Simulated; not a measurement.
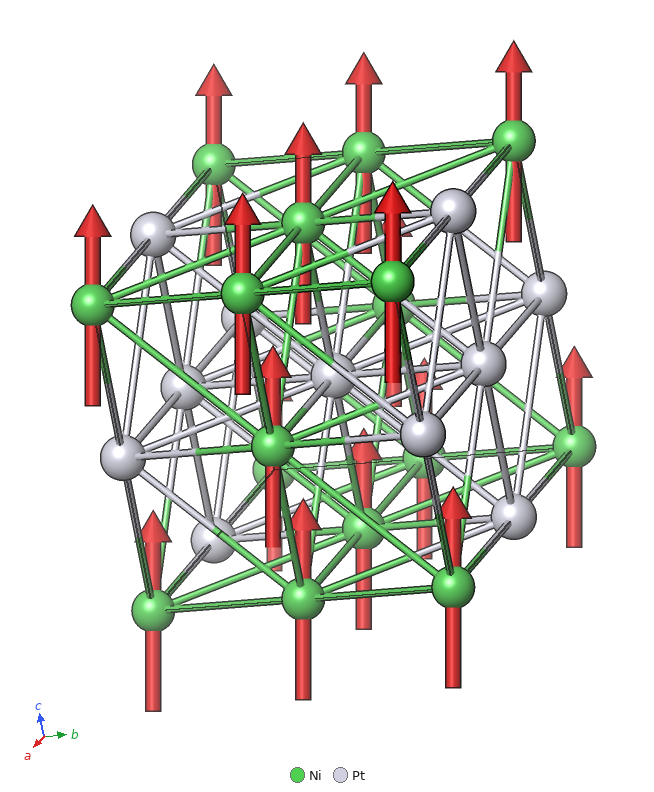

The image is a ball-and-stick drawing of a crystal, viewed slightly off an axis. The parallelepiped is the simulation cell. Arrows are the site magnetic moments above 0.25 μB; longer means larger, and red and blue are up and down (without spin-orbit coupling the axis itself is arbitrary).

This is the state reached for NiPt. Level of theory: DFT PBE, scalar-relativistic, plane waves, PAW. Settings were cutoff 420 eV, Brillouin-zone sampling on an 8×8×8 mesh, Gaussian smearing of 0.1 eV, collinear spins.

**Describe the spin arrangement.**

Ferromagnetic (within this cell). Site moments: 4 Ni +0.8 μB. The net spin moment of the whole cell is 3.8 μB, including what lies between the atoms and on sites without an arrow.

The initial geometry was a measured structure from the Crystallography Open Database, with elements exchanged, so it need not be a known form of the compound. Atoms and cell were optimised with the program, DFT PBE, scalar-relativistic, plane waves, PAW.

The PBE cell relaxation behind this (8 atoms in its input) took 7.6 min of wall time on one thread of Arm Neoverse N1, with a peak memory of 0.76 GiB. The host was shared with other jobs. The program was a development build.
